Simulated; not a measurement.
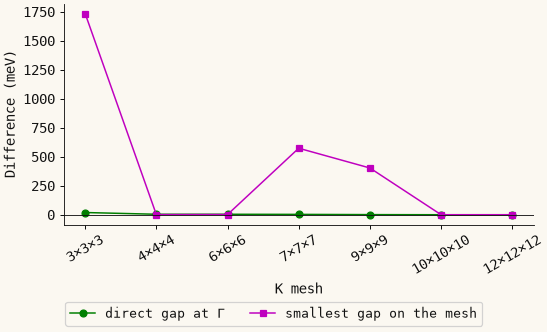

Gaps of PbSe, space group P1, 2 atoms in the cell, atoms moved at random, drawn with an rms of 0.05 Å (a = 4.33 Å, b = 4.33 Å, c = 4.33 Å, α = 60.00°, β = 60.00°, γ = 60.00°) as the k mesh is raised, all else fixed. The plot shows differences from the last run, and for the smallest gap from the finest mesh that holds both band edges. Method: PBE, built-in PAW, no spin polarisation, no spin-orbit coupling, 420 eV cutoff, cold smearing of 0.05 eV.

How well are these gaps converged with the k mesh?

Answer. The direct gap at Γ starts +19 meV from the last run and stays within 10 meV of it from 4×4×4 on. The smallest gap needs the band edges (L) on the mesh. The meshes that have them give 0.290 eV (4×4×4), 0.291 eV (6×6×6), 0.289 eV (10×10×10) and 0.289 eV (12×12×12), the last being the best value; the others give 2.024 eV (3×3×3), 0.863 eV (7×7×7) and 0.692 eV (9×9×9).

```csv
k mesh,direct gap at Γ (eV),smallest gap on the mesh (eV)
3×3×3,6.605,2.024
4×4×4,6.590,0.290
6×6×6,6.590,0.291
7×7×7,6.589,0.863
9×9×9,6.587,0.692
10×10×10,6.586,0.289
12×12×12,6.586,0.289
```

Spin-orbit coupling is left out, which matters for Pb and Se.

Timing: 7 timed runs behind this took 0.98 to 40 s of wall time each (median 8 s), on 2 threads of Arm Neoverse V1. Launch command: `dft run input.yaml --threads 2 --pin off --max-ram 5632MiB --backend cpu --events-out ev --progress --plain --runs-dir out`. The hosts were shared with other jobs. The program was a development build.
